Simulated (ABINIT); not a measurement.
## CsI: G0W0 calculation (part 2 of 3)

The same run, continued: CsI (Fm-3m, 2 atoms in the cell); Kohn-Sham DFT of a periodic cell, LDA, HGH LDA, G0W0, no spin polarisation (ABINIT 10.8.3); cutoff 380.96 eV, 4×4×4 k-mesh, fixed occupations. The structure derives from a Materials Project entry. Some settings of this run were made unusual or wrong on purpose.

Geometry of the input (Å; fractional positions):
```
0.0000  3.9051  3.9051
3.9051  0.0000  3.9051
3.9051  3.9051  0.0000
Cs 0.0000  0.0000  0.0000
I  0.5000  0.5000  0.5000
```

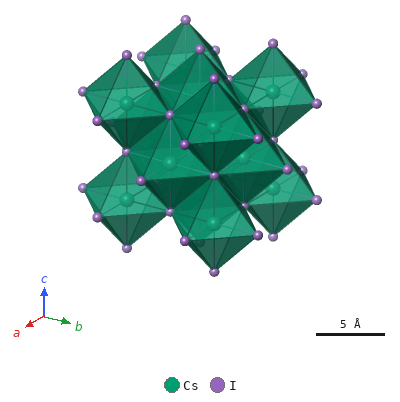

**Figure 1.** The structure as given in the input (polyhedral view of the cell 4 times as large as that of the calculation, set on its symmetry axes, seen at an oblique angle; polyhedra are completed across the faces of the cell).

Output, continued
```
--- !ResultsGS
iteration_state: {dtset: 1, }
comment   : Summary of ground state results
lattice_vectors:
- [  0.0000000,   7.3795341,   7.3795341, ]
- [  7.3795341,   0.0000000,   7.3795341, ]
- [  7.3795341,   7.3795341,   0.0000000, ]
lattice_lengths: [  10.43624,   10.43624,   10.43624, ]
lattice_angles: [ 60.000,  60.000,  60.000, ] # degrees, (23, 13, 12)
lattice_volume:   8.0374229E+02
convergence: {deltae: -1.119E-13, res2:  3.565E-14, residm:  1.342E-18, diffor: null, }
etotal    :  -1.18331403E+01
entropy   :   0.00000000E+00
fermie    :  -1.44787800E-01
cartesian_stress_tensor: # hartree/bohr^3
- [  7.98211329E-05,   0.00000000E+00,   0.00000000E+00, ]
- [  0.00000000E+00,   7.98211329E-05,   0.00000000E+00, ]
- [  0.00000000E+00,   0.00000000E+00,   7.98211329E-05, ]
pressure_GPa:  -2.3484E+00
xred      :
- [  0.0000E+00,   0.0000E+00,   0.0000E+00, Cs]
- [  5.0000E-01,   5.0000E-01,   5.0000E-01,  I]
cartesian_forces: # hartree/bohr
- [ -0.00000000E+00,  -0.00000000E+00,  -0.00000000E+00, ]
- [ -0.00000000E+00,  -0.00000000E+00,  -0.00000000E+00, ]
force_length_stats: {min:   0.00000000E+00, max:   0.00000000E+00, mean:   0.00000000E+00, }
...

 Integrated electronic density in atomic spheres:
 ------------------------------------------------
 Atom  Sphere_radius  Integrated_density
    1        2.00000          0.01190828
    2        2.00000          2.91135160
================================================================================

 ----iterations are completed or convergence reached----

 Mean square residual over all n,k,spin=   34.483E-20; max=  13.421E-19
 reduced coordinates (array xred) for    2 atoms
       0.000000000000      0.000000000000      0.000000000000
       0.500000000000      0.500000000000      0.500000000000
 rms dE/dt=  0.0000E+00; max dE/dt=  0.0000E+00; dE/dt below (all hartree)
    1       0.000000000000      0.000000000000      0.000000000000
    2       0.000000000000      0.000000000000      0.000000000000

 cartesian coordinates (angstrom) at end:
    1      0.00000000000000     0.00000000000000     0.00000000000000
    2      3.90508124941643     3.90508124941644     3.90508124941643

 cartesian forces (hartree/bohr) at end:
    1     -0.00000000000000    -0.00000000000000    -0.00000000000000
    2     -0.00000000000000    -0.00000000000000    -0.00000000000000
 frms,max,avg= 0.0000000E+00 0.0000000E+00   0.000E+00  0.000E+00  0.000E+00 h/b

 cartesian forces (eV/Angstrom) at end:
    1     -0.00000000000000    -0.00000000000000    -0.00000000000000
    2     -0.00000000000000    -0.00000000000000    -0.00000000000000
 frms,max,avg= 0.0000000E+00 0.0000000E+00   0.000E+00  0.000E+00  0.000E+00 e/A
 length scales= 10.436237152600 10.436237152600 10.436237152600 bohr
              =  5.522618864989  5.522618864989  5.522618864989 angstroms
 Fermi (or HOMO) energy (hartree) =  -0.14479   Average Vxc (hartree)=  -0.19362
 Eigenvalues (hartree) for nkpt=   8  k points:
 kpt#   1, nband=  4, wtk=  0.01563, kpt=  0.0000  0.0000  0.0000 (reduced coord)
  -0.52375   -0.14479   -0.14479   -0.14479
 prteigrs : prtvol=0 or 1, do not print more k-points.

--- !EnergyTerms
iteration_state     : {dtset: 1, }
comment             : Components of total free energy in Hartree
kinetic             :  3.42414171909790E+00
hartree             :  2.91389538984475E+00
xc                  : -2.39483954762151E+00
Ewald energy        : -8.28302173547243E+00
psp_core            :  6.30983695021170E-01
local_psp           : -7.82412792385635E+00
non_local_psp       : -3.00171897246315E-01
total_energy        : -1.18331403002328E+01
total_energy_eV     : -3.21996151212518E+02
band_energy         : -1.99757945065959E+00
...

 Cartesian components of stress tensor (hartree/bohr^3)
  sigma(1 1)=  7.98211329E-05  sigma(3 2)=  0.00000000E+00
  sigma(2 2)=  7.98211329E-05  sigma(3 1)=  0.00000000E+00
  sigma(3 3)=  7.98211329E-05  sigma(2 1)=  0.00000000E+00

-Cartesian components of stress tensor (GPa)         [Pressure= -2.3484E+00 GPa]
- sigma(1 1)=  2.34841881E+00  sigma(3 2)=  0.00000000E+00
- sigma(2 2)=  2.34841881E+00  sigma(3 1)=  0.00000000E+00
- sigma(3 3)=  2.34841881E+00  sigma(2 1)=  0.00000000E+00

================================================================================
== DATASET  2 ==================================================================

--- !DatasetInfo
iteration_state: {dtset: 2, }
dimensions: {natom: 2, nkpt: 8, mband: 229, nsppol: 1, nspinor: 1, nspden: 1, mpw: 2044, }
cutoff_energies: {ecut:  14.0, pawecutdg:  -1.0, }
electrons: {nelect:   8.00000000E+00, charge:   0.00000000E+00, occopt:   1.00000000E+00, tsmear:   1.00000000E-02, }
meta: {optdriver: 0, ionmov: 0, optcell: 0, iscf: -2, paral_kgb: 0, }
...

 mkfilename : getden/=0, take file _DEN from output of DATASET   1.

 Exchange-correlation functional for the present dataset will be:
  LDA: Perdew-Wang 92 LSD fit to Ceperley-Alder data - ixc=7
  J.P.Perdew and Y.Wang, PRB 45, 13244 (1992)

 Real(R)+Recip(G) space primitive vectors, cartesian coordinates (Bohr,Bohr^-1):
 R(1)=  0.0000000  7.3795341  7.3795341  G(1)= -0.0677550  0.0677550  0.0677550
 R(2)=  7.3795341  0.0000000  7.3795341  G(2)=  0.0677550 -0.0677550  0.0677550
 R(3)=  7.3795341  7.3795341  0.0000000  G(3)=  0.0677550  0.0677550 -0.0677550
 Unit cell volume ucvol=  8.0374229E+02 bohr^3
 Angles (23,13,12)=  6.00000000E+01  6.00000000E+01  6.00000000E+01 degrees

 getcut: wavevector=  0.0000  0.0000  0.0000  ngfft=  36  36  36
         ecut(hartree)=     14.000   => boxcut(ratio)=   2.04800
--------------------------------------------------------------------------------

================================================================================
 Non-SCF case, kpt    1 (  0.00000  0.00000  0.00000), residuals and eigenvalues=
  5.28E-14  2.90E-14  2.80E-13  2.35E-13  1.72E-14  8.17E-13  8.32E-14  9.66E-13
  8.74E-14  2.62E-13  1.29E-14  8.22E-13  4.49E-13  8.40E-13  3.09E-14  3.94E-14
  2.99E-14  1.39E-13  6.00E-13  8.69E-13  3.27E-13  7.03E-13  1.12E-13  3.72E-13
  1.80E-13  9.65E-13  3.39E-13  4.38E-13  4.61E-14  3.33E-14  2.02E-14  2.04E-14
  7.66E-13  2.00E-13  3.50E-13  2.27E-14  2.57E-14  2.14E-14  2.41E-14  2.27E-13
  1.29E-13  1.38E-13  2.51E-14  6.97E-14  6.87E-14  7.13E-13  1.54E-13  1.77E-13
  1.01E-13  1.89E-13  1.20E-13  1.13E-13  3.02E-13  5.71E-14  4.76E-14  9.80E-13
  3.92E-13  2.41E-13  5.37E-14  9.62E-13  3.81E-13  3.58E-13  1.71E-13  2.25E-13
  8.83E-13  2.67E-13  2.83E-13  1.97E-13  4.90E-13  2.12E-13  3.22E-13  1.39E-13
  9.84E-13  4.07E-13  3.77E-13  3.63E-13  8.46E-13  5.60E-13  3.65E-13  2.87E-13
  9.45E-13  5.55E-13  8.31E-13  3.46E-13  3.26E-13  5.22E-13  1.95E-13  5.49E-13
  8.69E-13  1.01E-13  1.84E-13  1.98E-13  4.76E-13  1.01E-13  6.03E-13  8.43E-13
  4.88E-13  8.56E-13  1.53E-13  6.11E-13  6.02E-13  9.12E-13  9.32E-13  3.89E-13
  6.59E-13  7.97E-13  7.28E-14  9.33E-13  6.00E-13  9.95E-14  3.49E-14  3.13E-14
  5.23E-14  2.60E-13  4.48E-13  5.53E-13  5.42E-13  3.07E-13  1.85E-13  3.48E-13
  6.98E-13  3.16E-13  8.83E-13  1.24E-13  9.43E-13  4.67E-13  9.47E-13  8.10E-13
  6.33E-13  5.29E-13  4.20E-13  1.27E-13  7.96E-13  6.55E-13  2.64E-13  3.95E-13
  1.68E-13  2.46E-13  1.50E-13  3.55E-13  2.42E-13  4.36E-13  1.21E-13  3.91E-13
  6.64E-13  3.10E-13  1.35E-13  1.56E-13  2.57E-13  2.09E-13  1.92E-13  6.72E-13
  4.84E-13  1.84E-13  3.01E-13  2.34E-13  2.17E-13  2.54E-13  2.59E-13  2.51E-13
  3.95E-13  3.09E-13  1.96E-13  3.37E-13  6.83E-13  3.09E-13  9.07E-13  4.88E-13
  6.40E-13  5.97E-13  7.56E-13  5.50E-13  3.76E-13  8.05E-13  5.66E-13  4.34E-13
  6.74E-13  6.13E-13  8.45E-13  9.32E-13  7.96E-13  6.98E-13  4.60E-13  8.22E-13
  7.44E-13  5.28E-13  8.27E-13  5.68E-13  7.53E-13  8.94E-13  9.30E-13  7.58E-13
  3.39E-13  4.50E-13  5.38E-13  6.07E-13  7.38E-13  3.57E-13  7.94E-13  8.61E-13
  6.61E-13  9.34E-13  6.59E-13  8.25E-13  4.37E-13  6.49E-13  9.20E-13  8.52E-13
  9.28E-13  3.98E-12  4.97E-11  1.69E-11  5.29E-11  3.94E-10  3.50E-10  3.27E-09
  7.79E-08  1.03E-06  6.65E-06  1.28E-05  1.06E-06  7.09E-06  2.74E-05  9.52E-07
  3.08E-06  1.02E-04  7.94E-06  2.06E-05  3.28E-05
 -5.2375E-01 -1.4479E-01 -1.4479E-01 -1.4479E-01 -1.6304E-02  5.6612E-02
  5.6612E-02  5.6612E-02  6.7546E-02  6.7546E-02  1.8946E-01  3.1333E-01
  3.1333E-01  3.1333E-01  3.4390E-01  3.4390E-01  3.4390E-01  4.3490E-01
  4.4109E-01  4.4109E-01  4.4109E-01  4.5648E-01  4.5648E-01  5.4152E-01
  5.4152E-01  5.4575E-01  5.4575E-01  5.4575E-01  6.0731E-01  6.5277E-01
  6.5277E-01  6.5277E-01  7.5588E-01  7.5588E-01  7.5588E-01  7.9486E-01
  7.9486E-01  7.9486E-01  8.0139E-01  8.1969E-01  8.1969E-01  8.1969E-01
  8.3518E-01  8.3518E-01  8.3518E-01  8.5149E-01  8.5149E-01  8.5149E-01
  8.9267E-01  8.9985E-01  8.9985E-01  8.9985E-01  9.0116E-01  9.0116E-01
  9.3011E-01  9.4061E-01  9.4061E-01  9.4061E-01  9.7343E-01  1.1140E+00
  1.1140E+00  1.2290E+00  1.2290E+00  1.2290E+00  1.2873E+00  1.3908E+00
  1.3908E+00  1.3908E+00  1.3963E+00  1.3963E+00  1.3963E+00  1.4393E+00
  1.4393E+00  1.4393E+00  1.4399E+00  1.4399E+00  1.4971E+00  1.5220E+00
  1.5220E+00  1.5220E+00  1.5614E+00  1.5614E+00  1.5646E+00  1.5646E+00
  1.5646E+00  1.5686E+00  1.5686E+00  1.5686E+00  1.5695E+00  1.5869E+00
  1.5869E+00  1.5869E+00  1.5950E+00  1.5950E+00  1.6048E+00  1.6048E+00
  1.6048E+00  1.6150E+00  1.6150E+00  1.6150E+00  1.6166E+00  1.6166E+00
  1.6166E+00  1.6366E+00  1.6366E+00  1.6366E+00  1.6480E+00  1.6480E+00
  1.6585E+00  1.6585E+00  1.6585E+00  1.6665E+00  1.7123E+00  1.8981E+00
  1.9219E+00  1.9219E+00  1.9219E+00  1.9536E+00  1.9536E+00  1.9536E+00
  1.9923E+00  1.9923E+00  1.9923E+00  1.9923E+00  1.9923E+00  1.9923E+00
  1.9961E+00  1.9961E+00  1.9961E+00  1.9961E+00  1.9961E+00  2.0040E+00
  2.0040E+00  2.0114E+00  2.0114E+00  2.0114E+00  2.0362E+00  2.0686E+00
  2.0686E+00  2.1268E+00  2.1268E+00  2.1268E+00  2.2032E+00  2.2408E+00
  2.2408E+00  2.2408E+00  2.2480E+00  2.2522E+00  2.2522E+00  2.2522E+00
  2.2533E+00  2.2533E+00  2.2533E+00  2.2648E+00  2.2648E+00  2.2648E+00
  2.2650E+00  2.2650E+00  2.2650E+00  2.2709E+00  2.2709E+00  2.2709E+00
  2.3405E+00  2.3405E+00  2.3412E+00  2.3412E+00  2.3412E+00  2.3423E+00
  2.3427E+00  2.6097E+00  2.6097E+00  2.6097E+00  2.6295E+00  2.6295E+00
  2.6562E+00  2.6562E+00  2.6562E+00  2.7063E+00  2.7063E+00  2.7063E+00
  2.7638E+00  2.8821E+00  2.8821E+00  2.8821E+00  2.8838E+00  2.8838E+00
  2.8838E+00  2.8948E+00  2.8976E+00  2.8976E+00  2.8976E+00  2.8978E+00
  2.8978E+00  2.8978E+00  2.8993E+00  2.8993E+00  2.9251E+00  2.9251E+00
  2.9396E+00  2.9396E+00  2.9396E+00  2.9406E+00  2.9406E+00  2.9406E+00
  2.9579E+00  2.9595E+00  2.9595E+00  2.9595E+00  2.9802E+00  2.9802E+00
  2.9875E+00  2.9906E+00  2.9906E+00  2.9906E+00  3.0042E+00  3.0042E+00
  3.0042E+00  3.0267E+00  3.0267E+00  3.0307E+00  3.0333E+00  3.0334E+00
  3.0339E+00  3.0344E+00  3.0344E+00  3.0352E+00  3.0424E+00  3.0431E+00
  3.0438E+00
 prteigrs : prtvol=0 or 1, do not print more k-points.

--- !ResultsGS
iteration_state: {dtset: 2, }
comment   : Summary of ground state results
lattice_vectors:
- [  0.0000000,   7.3795341,   7.3795341, ]
- [  7.3795341,   0.0000000,   7.3795341, ]
- [  7.3795341,   7.3795341,   0.0000000, ]
lattice_lengths: [  10.43624,   10.43624,   10.43624, ]
lattice_angles: [ 60.000,  60.000,  60.000, ] # degrees, (23, 13, 12)
lattice_volume:   8.0374229E+02
convergence: {deltae:  0.000E+00, res2:  0.000E+00, residm:  9.995E-13, diffor:  0.000E+00, }
etotal    :  -1.18331403E+01
entropy   :   0.00000000E+00
fermie    :  -1.44787800E-01
cartesian_stress_tensor: null
pressure_GPa: null
xred      :
- [  0.0000E+00,   0.0000E+00,   0.0000E+00, Cs]
- [  5.0000E-01,   5.0000E-01,   5.0000E-01,  I]
cartesian_forces: null
force_length_stats: {min: null, max: null, mean: null, }
...

 Integrated electronic density in atomic spheres:
 ------------------------------------------------
 Atom  Sphere_radius  Integrated_density
    1        2.00000          0.01190828
    2        2.00000          2.91135160
================================================================================

 ----iterations are completed or convergence reached----

 Mean square residual over all n,k,spin=   37.560E-14; max=  99.953E-14
 reduced coordinates (array xred) for    2 atoms
       0.000000000000      0.000000000000      0.000000000000
       0.500000000000      0.500000000000      0.500000000000
```

The ABINIT run behind this (2 atoms in its input) needed 5.7 min on one thread of Arm Neoverse V1. Command: `abinit run.abi > log 2>&1`. The host was shared with other jobs, which can slow a run.
